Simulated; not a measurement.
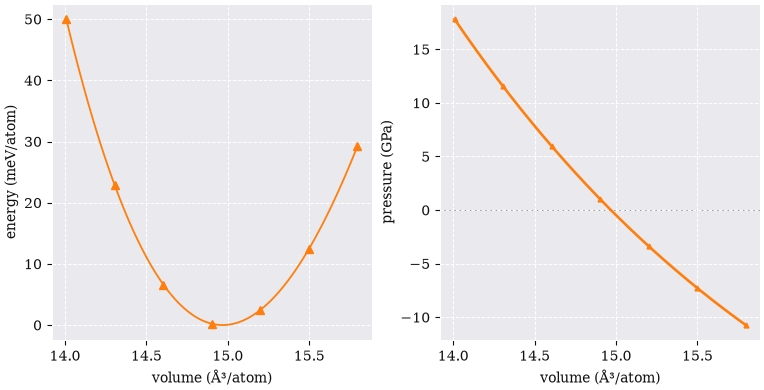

The picture above shows the energy and pressure against volume for NbPd₃, space group I4/mmm (No. 139).

Cell as given: a = 4.830 Å, b = 4.830 Å, c = 4.830 Å, α = 132.77°, β = 132.77°, γ = 69.02°; 4 atoms.

Calculation: all-electron LAPW DFT, no spin polarisation; energies at scaled volumes of the given cell, shape and fractions fixed, counted from the fit's minimum, third-order Birch-Murnaghan fit. Level: PBEsol.

- k mesh: 10×10×10
- occupations: Fermi–Dirac
- smearing width: 0.05 eV
- potentials: all electron LAPW, scalar relativistic
- program settings: basis error eV/atom 0.001

### What equilibrium volume and bulk modulus follow from the curve?

A third-order Birch–Murnaghan fit gives V0 = 14.97 Å³/atom, B0 = 228 GPa and B′ = 5.0.

### What does the pressure do across the range?

It falls from 17.81 GPa at volume 14.01 Å³/atom to −10.73 GPa at 15.80 Å³/atom, and changes sign near 14.97 Å³/atom.

Keep in mind: shape and atomic fractions are frozen while scaling, which makes layered, chain and framework solids too stiff.

Timing: the PBEsol equation of state behind this (4 atoms in its input) took 10 min on 2 threads of Arm Neoverse V1. The host was shared, so the time is rough. The program was a development build.
